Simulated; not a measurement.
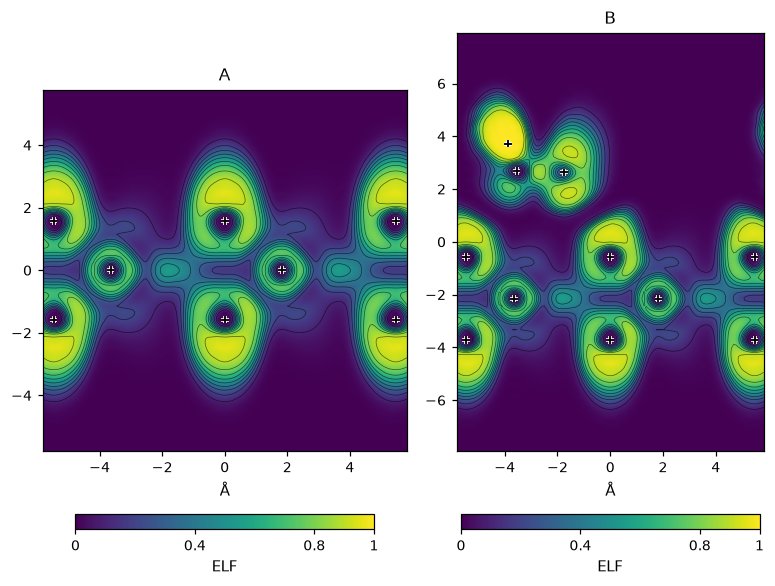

The ELF of 2 systems, each on a plane through atoms (crosses mark nuclei in the plane).

Level of theory: DFT PBE+D3(BJ), scalar-relativistic, plane waves, PAW.

System 1: WS2 (slab), the (110) plane of the calculation cell, a cut from vacuum to vacuum. 

System 2: H3W4CS8Cl (slab), the (110) plane of the calculation cell, a cut from vacuum to vacuum. 

```cif
data_structure
_symmetry_space_group_name_H-M 'P 1'
_symmetry_Int_Tables_number 1
_cell_length_a 6.3144
_cell_length_b 6.3144
_cell_length_c 23.0028
_cell_angle_alpha 90.000
_cell_angle_beta 90.000
_cell_angle_gamma 120.000
_cell_volume 794.28
loop_
_atom_site_label
_atom_site_type_symbol
_atom_site_fract_x
_atom_site_fract_y
_atom_site_fract_z
_atom_site_occupancy
S1 S 0.66667 0.33333 0.34778 1
S2 S 0.66667 0.83333 0.34778 1
S3 S 0.16667 0.33333 0.34778 1
S4 S 0.16667 0.83333 0.34778 1
W1 W 0.33331 0.16669 0.41640 1
W2 W 0.33349 0.66679 0.41639 1
W3 W 0.83320 0.16653 0.41640 1
W4 W 0.83333 0.66671 0.41618 1
S5 S 0.66713 0.33403 0.48481 1
S6 S 0.66701 0.83286 0.48488 1
S7 S 0.16650 0.33360 0.48490 1
S8 S 0.16605 0.83288 0.48483 1
C1 C 0.35139 0.16719 0.62642 1
Cl1 Cl 0.51495 0.00284 0.62426 1
H1 H 0.46824 0.34880 0.60776 1
H2 H 0.18437 0.06602 0.60066 1
H3 H 0.30718 0.18112 0.67170 1
```

> Match each panel to its system.

Panel A is system 1, WS2: the plane holds S and W. W–S (2.41 Å): the ELF peaks at about 0.85 in the valence shell of S, 0.8 Å from its nucleus, and is about 0.50 at the midpoint. Panel B is system 2, H3W4CS8Cl: the plane holds S, W, C, Cl and H. C–H (1.09 Å): the ELF climbs to about 1 towards the hydrogen, as it does in any bond to H (a covalent bond by its length).

Timing: of two timed runs behind this (PBE+D3(BJ) relaxation; inputs of 12 to 17 atoms), the shorter took 19 s of wall time and the longer 11 min, on 2 threads of Arm Neoverse V1. Launch command: `dft run input.yaml --threads 2 --pin off --max-ram 6144MiB --backend cpu --events-out ev --progress --plain --runs-dir out`. The hosts were shared, so the times are rough. The program was a development build.
